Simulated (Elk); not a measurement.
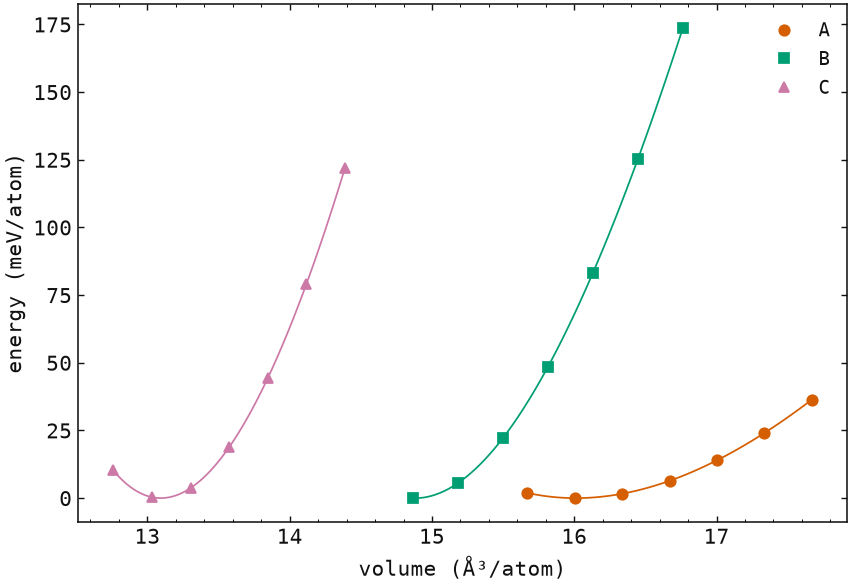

Plotted: energy against volume, with one curve for each element, for Al, Pt and Ru (all in space group P6_3/mmc (No. 194)). The labels are replaced by letters.

How it was computed, with Elk 11.2.3 (patched build): all-electron LAPW DFT, no spin polarisation; energies at scaled volumes of the given cell, shape and fractions fixed, counted from the fit's minimum, third-order Birch-Murnaghan fit. Level: LDA.

k mesh 11×11×6; occupations Fermi–Dirac; smearing width 0.05 eV; potentials APW+lo converged.

> Which letter stands for which compound?

A: Al; B: Pt; C: Ru.

Keep in mind: the fit and the printed pressures may not fully agree, or the minimum may lie near the end of the range (Pt); spin-orbit coupling left out, heavy elements (Pt); the atomic fractions, and in a volume scan the shape, are frozen while scaling, which makes layered, chain and framework solids too stiff.

Timing: 3 timed runs behind this (LDA equation of state; inputs of 2 atoms) took 10 to 15 min of wall time each, on 2 to 4 threads of various Arm Neoverse and Intel Xeon processors. Launch command of the longest: `OMP_NUM_THREADS=2 elk`. The hosts were shared, so the times are rough.
